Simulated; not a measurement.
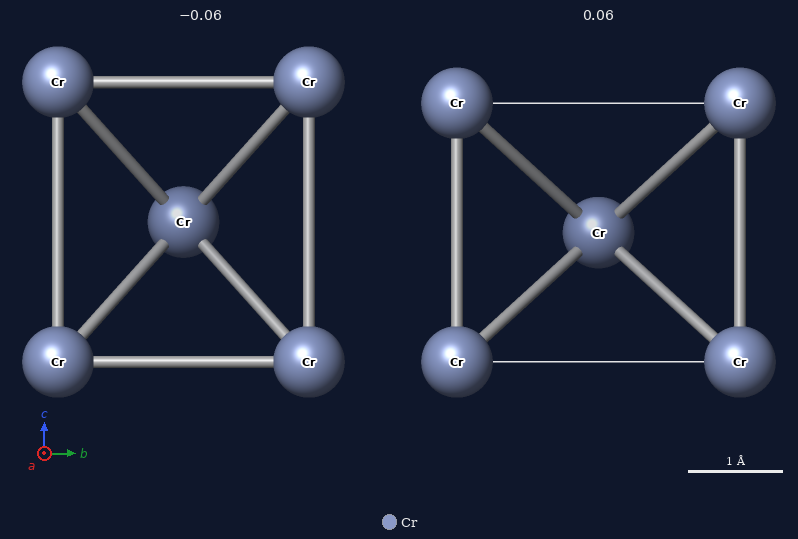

Solid Cr (set up in Im-3m), under biaxial strain in the a–b plane (c relaxed, atoms fixed by symmetry), with energies (extrapolated to zero smearing) counted from the relaxed crystal, which is the row at zero. The picture shows the first and the last member. The picture is a ball-and-stick view of the cell of the calculation, seen along the a axis.

Computed with an electronic-structure code: DFT PBE, scalar-relativistic, plane waves, PAW. Settings: plane-wave cutoff 420 eV; k-point mesh 18 × 18 × 18; occupations gaussian; smearing width 0.1 eV; no spin polarisation; force threshold 0.008 eV/Å.

```
strain  energy (meV/atom)  a (Å)  c (Å)
 −0.06             159.66  2.677  2.983
 −0.04              69.47  2.734  2.927
 −0.02              16.95  2.791  2.883
   0.0               0.00  2.848  2.848
  0.02                  ?      ?      ?
  0.04              57.74  2.962  2.788
  0.06             123.51  3.019  2.758
```

**Estimate the missing row from the others, and compare with the calculation.**

A parabola through three neighbouring rows (0.0, 0.04, 0.06) gives, with Lagrange weights, (0.3333)(0.00) + (1.0000)(57.74) + (−0.3333)(123.51) = 16.57 meV/atom. The calculation gives 15.12 meV/atom (a = 2.905 Å, c = 2.817 Å). The estimate is 1.45 meV/atom too high. From the first member to the last: Cr–Cr 2.677 → 3.019 Å, Cr–Cr 2.983 → 2.758 Å, Cr–Cr 2.410 → 2.541 Å.

The whole series:

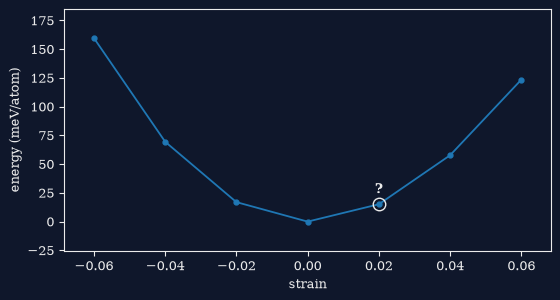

Whether another phase lies lower wasn't checked.

Limits of the set-up: an element that often carries a moment was run without spin polarisation.

Wall time of the runs with 2 atoms in the input, where recorded: PBE single point, 4.2 s; PBE cell relaxation (6 runs), 41 to 66 s each. They ran on one thread of Arm Neoverse V1. Launch command: `dft run input.yaml --threads 1 --pin off --max-ram 2560MiB --backend cpu --events-out ev --progress --plain --runs-dir out`. The times give a sense of scale, and aren't a controlled comparison. The hosts were shared, and the program was a development build.
